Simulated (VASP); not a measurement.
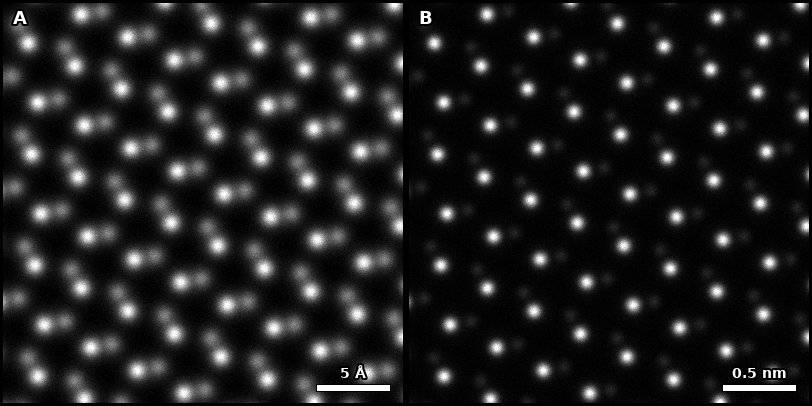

Two simulated images of the same area of InP (P6_3mc, No. 186) along [100], with a probe of 0.73 Å. One is incoherent Z contrast (Z^1.8 per atom), the other the projected potential of neutral atoms blurred by the probe (iDPC-like, thin sample). Brightness is counted from the darkest point of the image. Shot noise was added. Model: a cell listed in the Materials Project, as set up for an electronic-structure calculation.

Question: Which panel is which, and how can one tell?

Answer: B is the Z-contrast image and A the potential image. The columns of 1 P per repeat reach about 12 % of the brightest peak (1 In) in B but about 49 % in A, mainly since the potential grows much more slowly with atomic number.

The PBEsol single point behind this (4 atoms in its input) took 77 s (wall time) on one MPI rank of Intel Xeon Platinum 8375C (Ice Lake). Command: `mpirun -np 1 vasp_std > vasp.out`. The host was shared with other jobs, which can slow a run.
